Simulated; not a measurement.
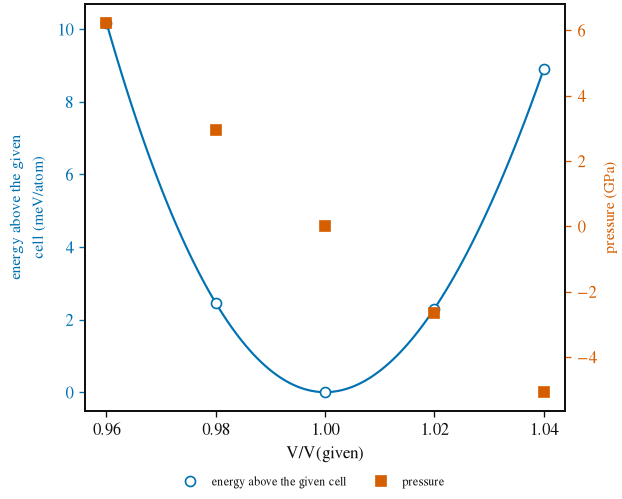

The plot gives the computed energy above the given cell and pressure against V/V(given) for BAs, space group F-43m (No. 216).

Starting cell:
```yaml
crystal:
  lattice:
    - [0.00000, 2.38394, 2.38394]
    - [2.38394, 0.00000, 2.38394]
    - [2.38394, 2.38394, 0.00000]
  atoms:
    - { symbol: B, position: [0.00000, 0.00000, 0.00000] }
    - { symbol: As, position: [0.75000, 0.75000, 0.75000] }
```

Calculation: plane-wave density functional theory, PAW datasets, Gaussian smearing 0.05 eV: equation of state, the given cell scaled in volume with shape and atoms relaxed at each volume (as far as symmetry leaves them free); third-order Birch-Murnaghan fit. Level: PBEsol, no spin polarisation.

PAW set soft_2; wave cutoff 420 eV; k mesh 12×12×12.

V(given) is 13.55 Å³/atom.

Q: Give the fitted equation-of-state parameters.

A: A third-order Birch–Murnaghan fit gives V0 = 13.55 Å³/atom, B0 = 140 GPa and B′ = 4.1.

Q: Read off the course of the pressure.

A: It falls from 6.2 GPa at V/V(given) 0.96 to −5.1 GPa at 1.04, and changes sign near 1.00.

The computed values:

| V/V(given) | energy above the given cell (meV/atom) | pressure (GPa) |
| --- | --- | --- |
| 0.96 | 10.17 | 6.2 |
| 0.98 | 2.46 | 3.0 |
| 1.00 | 0.00 | 0.0 |
| 1.02 | 2.30 | −2.7 |
| 1.04 | 8.89 | −5.1 |

Cost: 5 of the runs behind this (PBEsol single point; inputs of 2 atoms) needed 1.4 to 4.1 s of wall time each (median 1.5 s), on 4 threads (processor not recorded). The program was a development build.
